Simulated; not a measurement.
```
CELL_PARAMETERS angstrom
4.25359 0.00000 0.00000
0.00000 4.25359 0.00000
0.00000 0.00000 4.25359
ATOMIC_POSITIONS crystal
Mg 0.00000 0.00000 0.00000
Mg 0.50000 0.50000 0.00000
Mg 0.50000 0.00000 0.50000
Mg 0.00000 0.50000 0.50000
O 0.50000 0.00000 0.00000
O 0.00000 0.50000 0.00000
O 0.00000 0.00000 0.50000
O 0.50000 0.50000 0.50000
```

Space group Fm-3m; a cell that goes back to a database of computed crystals (as listed there, or changed since), not necessarily the ambient phase.

These are results of an electronic-structure code, DFT PBE, scalar-relativistic, plane waves, PAW, not measurements.

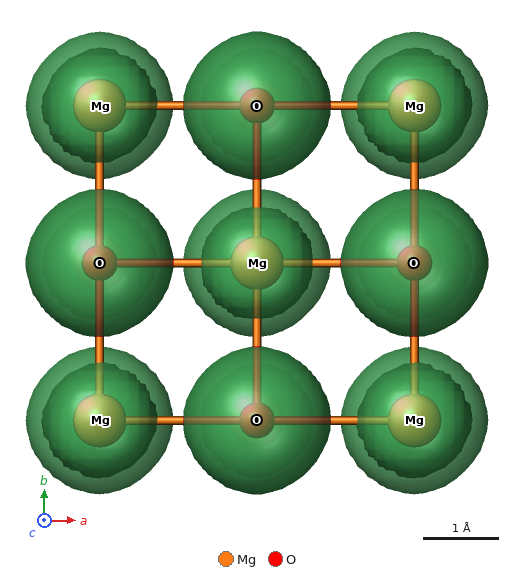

MgO. Isosurface of the valence electron density at 0.4 e/Å³ (green), seen along the c axis. Sticks mark near contacts.

Core electrons are frozen (PAW), and the valence fields are smoothed inside the atomic spheres.

Question: What does this surface tell about the bonding?

Answer: At this value the density breaks into separate islands; it holds about 85 % of the electrons treated as valence (semicore included). It bridges none of the near contacts. It is pinched off along the sampled Mg–O (2.13 Å) contacts. On the grid the lowest density along these lines, outside the cores, is 0.27 e/Å³ (Mg–O, 2.13 Å).

Question: Metal or insulator at this level of theory?

Answer: It is gapped, with a Kohn–Sham gap of 4.5 eV on the k-point mesh (the band edges may lie off the mesh, which would make the gap smaller).

The PBE cell relaxation behind this (2 atoms in its input) took 1.9 s (wall time) on 8 threads of Arm Neoverse V1, with a peak memory of 0.29 GiB. Launch command: `dft run input.yaml --threads 8 --pin off --max-ram 16384MiB --backend cpu --events-out ev --progress --plain --runs-dir out`. The host was shared, and the program was a development build.
